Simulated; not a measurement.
Start from this file.

```yaml
crystal:
  lattice:
    - [3.76294, 0.00000, 0.00000]
    - [0.00000, 3.76294, 0.00000]
    - [0.00000, 0.00000, 4.64500]
  atoms:
    - { symbol: Sn, position: [0.50000, 0.00000, 0.24696] }
    - { symbol: Sn, position: [0.00000, 0.50000, 0.75304] }
    - { symbol: O, position: [0.00000, 0.00000, 0.00000] }
    - { symbol: O, position: [0.50000, 0.50000, 0.00000] }
```

### What would you see if this were drawn?

The material is SnO. The symmetry is that of P4/nmm (No. 129), on a primitive tetragonal lattice. Counting shared atoms by their share gives 2 Sn, 2 O, or 4 atoms. The coordination shell of Sn holds four O at 2.20 Å. Each O is bonded to four Sn in a distorted tetrahedral arrangement at 2.20 Å. The contacts within bonding distance build SnO layers parallel to (001).

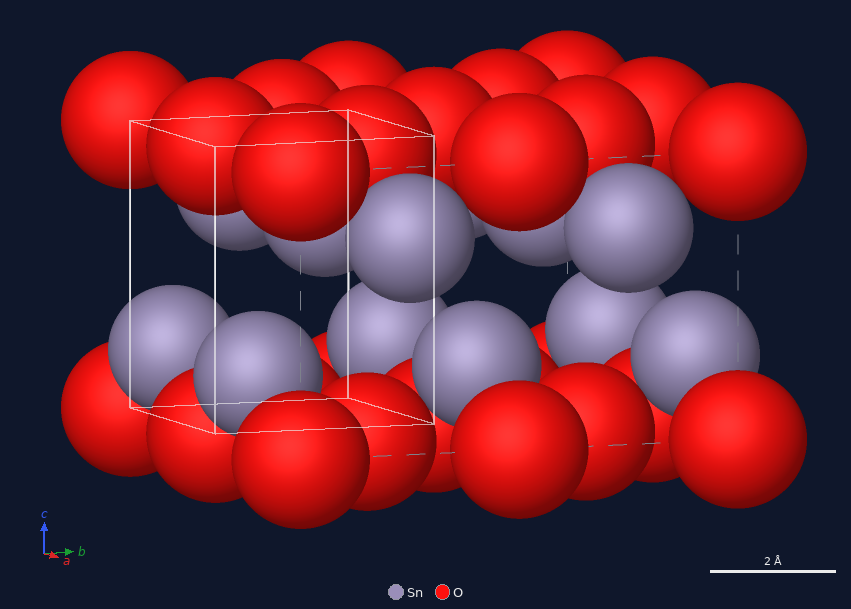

Crystal structure, space-filling style, seen slightly off an axis. Solid lines give the conventional unit cell, repeated here 2×2×1 times. Colours: tin purple, oxygen red.

The structure comes from a structure listed in the Materials Project. This is the structure after a relaxation with DFT LDA, scalar-relativistic, plane waves, PAW.

Run time: the LDA cell relaxation behind this (8 atoms in its input) took 5.6 min of wall time on 4 threads of Intel Xeon at 2.5 GHz (Skylake/Cascade Lake), with a peak memory of 0.8 GiB. Command: `dft run input.yaml --threads 4 --pin off --max-ram 12288MiB --backend cpu --events-out ev --progress --plain --runs-dir out`. The host was shared with other jobs. The program was a development build.
